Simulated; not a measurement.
Here is a crystal structure:

```cif
data_structure
_symmetry_space_group_name_H-M 'P 1'
_symmetry_Int_Tables_number 1
_cell_length_a 4.3259
_cell_length_b 4.3259
_cell_length_c 4.9162
_cell_angle_alpha 90.000
_cell_angle_beta 90.000
_cell_angle_gamma 120.000
_cell_volume 79.68
loop_
_atom_site_label
_atom_site_type_symbol
_atom_site_fract_x
_atom_site_fract_y
_atom_site_fract_z
_atom_site_occupancy
Se1 Se 0.21700 0.00000 0.16667 1
Se2 Se 0.00000 0.21700 0.83333 1
Se3 Se 0.78300 0.78300 0.50000 1
```

Interpret the file: composition, symmetry and coordination.

The element is selenium. The lattice is primitive hexagonal and the space group P3_221 (No. 154). The cell holds three atoms. Each Se atom is coordinated by two Se in a bent arrangement at 2.31 Å. The bonds build Se chains along [001].

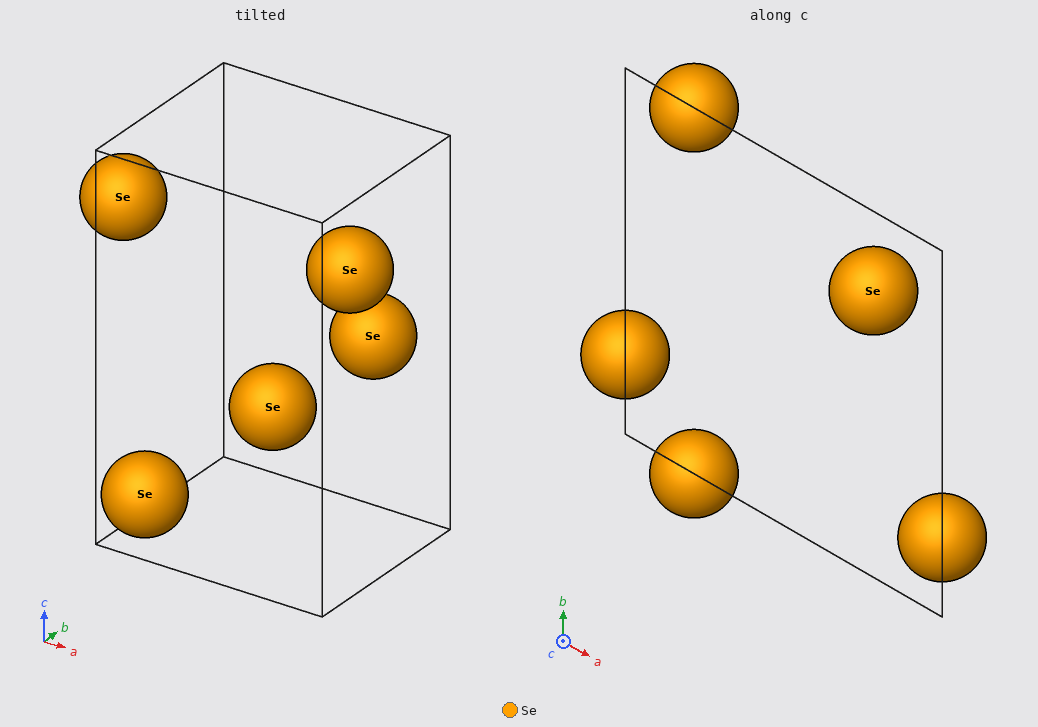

Ball-and-stick representation of a periodic structure, projected slightly off an axis and along the c axis. The conventional unit cell is outlined; an atom on or near a face, edge or corner is repeated at each equivalent position.

Provenance: a structure as deposited in the Crystallography Open Database. The cell was then strained or its atoms displaced on purpose. The program was used for an electronic-structure calculation on it.

At this level of theory the cell isn't at rest (force components up to 1.2 eV/Å), so its distances can differ from those at equilibrium, the more so the softer the solid.

Time and hardware: the run behind this (3 atoms in its input) took 15 s of wall time on one thread of Arm Neoverse V2, with a peak memory of 0.36 GiB. The command was `dft run input.yaml --threads 1 --pin off --max-ram 6144MiB --backend cpu --events-out ev --progress --plain --runs-dir out`. The host was shared, and the program was a development build.
